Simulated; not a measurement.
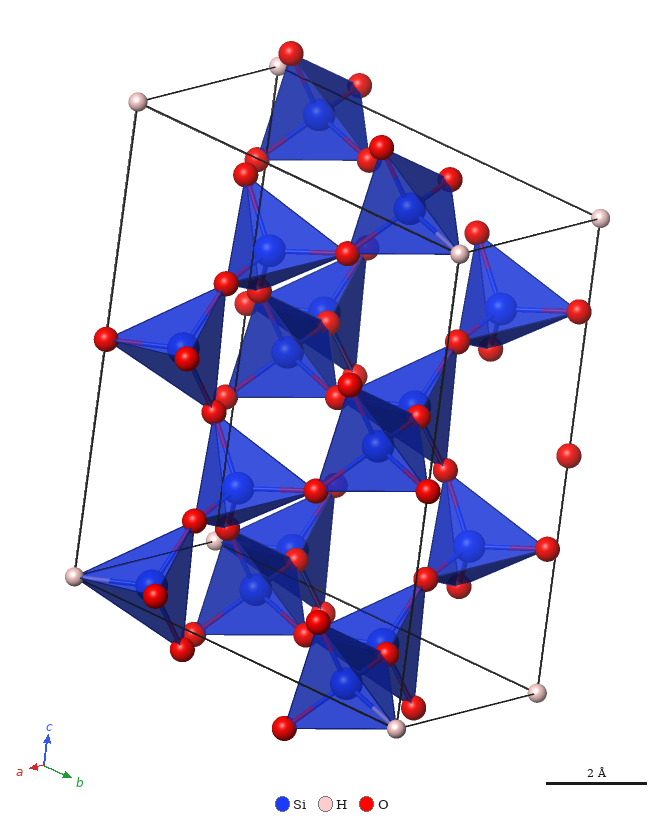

We look at a polyhedral model of the crystal slightly off an axis. The cell (the run's own, in a reduced setting) is drawn as a box. Some atoms of the next cells are drawn as well.

The composition is Si$_{12}$HO$_{23}$.

> Which atoms are bonded to O?

Each O has two Si in a bent arrangement at about 1.6 Å.

> What extended units do the bonds make?

The bonds build a three-dimensional framework.

Provenance: a structure listed in the Materials Project, repeated into a supercell with a point defect put in. Earlier steps of the study may have refined or changed the cell and positions. It was the input of a calculation with the program.

At this level of theory the cell isn't at rest (compressed, at 5 GPa and force components up to 2.2 eV/Å), so its distances can differ from those at equilibrium, the more so the softer the solid.

The run behind this (36 atoms in its input) took 1.7 min of wall time on one thread of Intel Xeon Platinum 8559C (Emerald Rapids). The host was shared, so the time is rough. The program was a development build.
